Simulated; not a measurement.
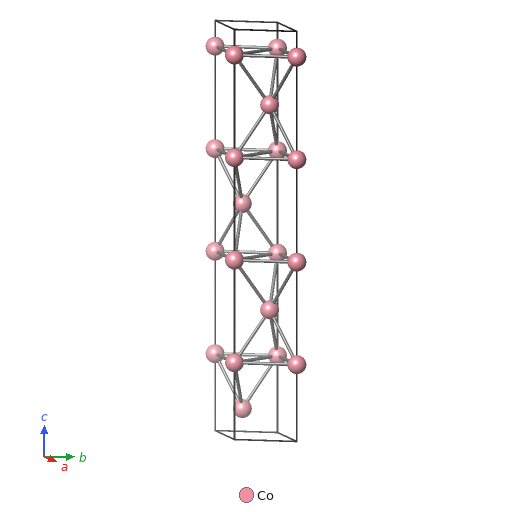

System: Co, space group P6_3/mmc (No. 194). The picture shows the cell.

Starting cell:
```xyz
8
Lattice="-2.4552 0.0000 0.0000 -1.2276 -2.1263 0.0000 0.0000 0.0000 15.9297" Properties=species:S:1:pos:R:3 pbc="T T T"
Co   -1.2276   -2.1263    6.9692
Co   -1.2276   -2.1263   14.9341
Co   -1.2276   -0.7088    0.9956
Co   -1.2276   -0.7088    8.9604
Co   -1.2276   -2.1263    2.9868
Co   -1.2276   -2.1263   10.9517
Co   -2.4552   -1.4175    4.9780
Co   -2.4552   -1.4175   12.9429
```

Computed with an electronic-structure code: rigid opening of a crystal across a plane by lengthening cell vector c along the normal, one cut a cell, unrelaxed, by plane-wave density functional theory with PAW datasets, free energies less that of the undisturbed cell; scalar-relativistic. Level: PBEsol, collinear spin.

| setting | value |
| --- | --- |
| wave cutoff | 420 eV |
| k mesh | 22×22×3 |
| occupations | Gaussian |
| smearing width | 0.15 eV |
| k shift | (0, 0, 0) (mesh steps) |
| start | relaxed |
| height of the cut | 0 (fraction of cell vector c) |

What does the calculation give for the separation energy, traction and total moment against opening? The opening takes the values 0.0, 0.5, 1.0, 3.0 Å.

The separation energy rises from 0.0 mJ/m² at opening 0.0 Å to 5032.0 mJ/m² at 3.0 Å. The traction goes from 0.03 GPa at opening 0.0 Å to 1.58 GPa at 3.0 Å, not monotonically, with a high of 36.43 GPa at 0.5 Å. The total moment rises from 12.815 μB/cell at opening 0.0 Å to 13.090 μB/cell at 3.0 Å.

```json
{"opening (Å)": "0.0", "separation energy (mJ/m²)": "0.0", "traction (GPa)": "0.03", "total moment (μB/cell)": "12.815"}
{"opening (Å)": "0.5", "separation energy (mJ/m²)": "1281.2", "traction (GPa)": "36.43", "total moment (μB/cell)": "12.982"}
{"opening (Å)": "1.0", "separation energy (mJ/m²)": "2952.5", "traction (GPa)": "27.98", "total moment (μB/cell)": "13.068"}
{"opening (Å)": "3.0", "separation energy (mJ/m²)": "5032.0", "traction (GPa)": "1.58", "total moment (μB/cell)": "13.090"}
```

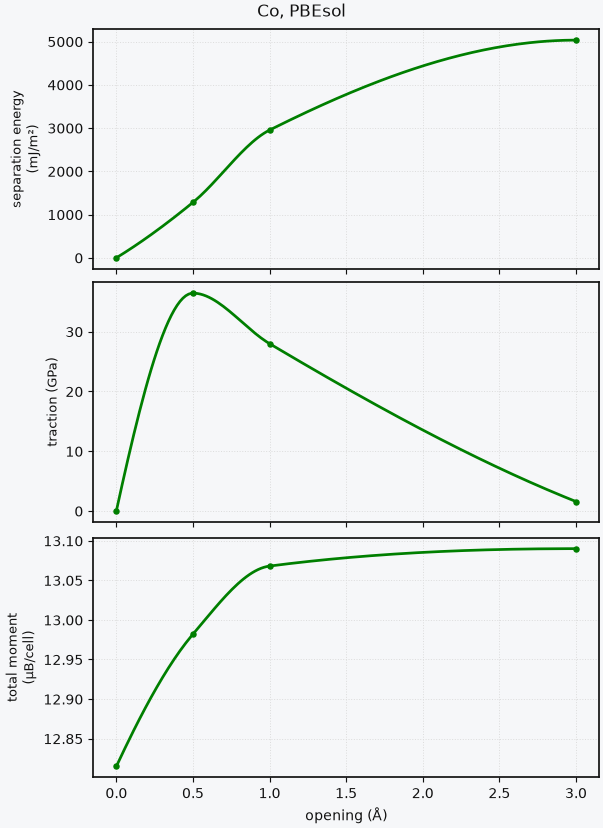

Limits of the calculation: state may not be the lowest.

Run times: 4 of the runs behind this (PBEsol single point; inputs of 8 atoms) took 97 s to 7.1 min of wall time each, on 2 threads of Arm Neoverse V1. Launch command: `dft run input.yaml --threads 2 --pin off --max-ram 5120MiB --backend cpu --events-out ev --progress --plain --runs-dir out`. The hosts were shared, and the program was a development build.
